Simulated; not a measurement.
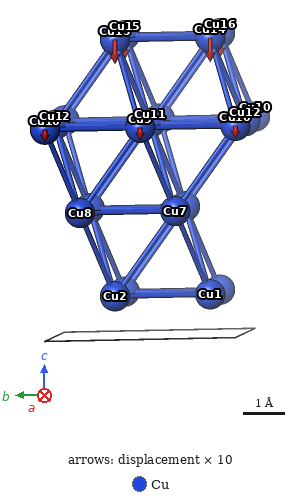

A constrained relaxation of a slab of composition Cu. The starting structure is drawn; red arrows show the displacements, magnified 10 times.

Style: ball-and-stick. Shown: the cell of the calculation, outlined in the plane, without the vacuum, from a free direction.

8 atoms are held fixed.

Theory: DFT PBE, scalar-relativistic, plane waves, PAW; settings changed.

Input file:
```yaml
crystal:
  lattice:
    - [5.1332392119, 0.0, 0.0]
    - [-2.5666196059, 4.4455155612, 0.0]
    - [0.0, 0.0, 23.2869083984]
  atoms:
    - { symbol: Cu, position: [0.3333333333, 0.1666666667, 0.3650119567] }
    - { symbol: Cu, position: [0.3333333333, 0.6666666667, 0.3650119567] }
    - { symbol: Cu, position: [0.8333333333, 0.1666666667, 0.3650119567] }
    - { symbol: Cu, position: [0.8333333333, 0.6666666667, 0.3650119567] }
    - { symbol: Cu, position: [0.6666666667, 0.3333333333, 0.4550039856] }
    - { symbol: Cu, position: [0.6666666667, 0.8333333333, 0.4550039856] }
    - { symbol: Cu, position: [0.1666666667, 0.3333333333, 0.4550039856] }
    - { symbol: Cu, position: [0.1666666667, 0.8333333333, 0.4550039856] }
    - { symbol: Cu, position: [0.0, 0.5, 0.5449960144] }
    - { symbol: Cu, position: [0.0, 0.0, 0.5449960144] }
    - { symbol: Cu, position: [0.5, 0.5, 0.5449960144] }
    - { symbol: Cu, position: [0.5, 0.0, 0.5449960144] }
    - { symbol: Cu, position: [0.3333333333, 0.6666666667, 0.6349880433] }
    - { symbol: Cu, position: [0.3333333333, 0.1666666667, 0.6349880433] }
    - { symbol: Cu, position: [0.8333333333, 0.6666666667, 0.6349880433] }
    - { symbol: Cu, position: [0.8333333333, 0.1666666667, 0.6349880433] }
basis:
  ecutwfc: "450 eV"
kpoints:
  mp_grid: { grid: [6, 6, 1] }
hamiltonian:
  xc: pbe
scf:
  occupations: { method: gaussian, width: 0.1 }
output:
  forces: true
  eigenvalues: true
relax:
  adjacent_minimum: "off"
  f_tol: 0.03
  max_steps: 70
  constraints: [{ sites: [0, 1, 2, 3, 4, 5, 6, 7] }]
efield:
  axis: 3
  dipole_correction: true
  ramp_width: 0.04
```

Command:
```bash
dft run input.yaml --threads 4 --pin off --max-ram 10240MiB --backend cpu --events-out ev --progress --plain --runs-dir out
```

### What did the optimiser do to the structure, and how much energy did it gain?

Over 2 geometry steps the energy falls by 13.7 meV per cell of the calculation. The largest force component left free by the constraints goes from 0.11 to 0.0025 eV/Å. The largest moves, 0.060 Å, are those of Cu13, Cu14, Cu15 and Cu16. Cu16 goes along the normal (−c). The lattice vectors keep their values. Near-neighbour distances that change, for instance: Cu10–Cu14 2.567 → 2.543 Å.

A run of the calculation behind this (16 atoms in its input) took 47 s of wall time on 4 threads of AMD EPYC 7R43 (Zen 3), with a peak memory of 2.2 GiB. The host was shared, so the time is rough. The program was a development build.
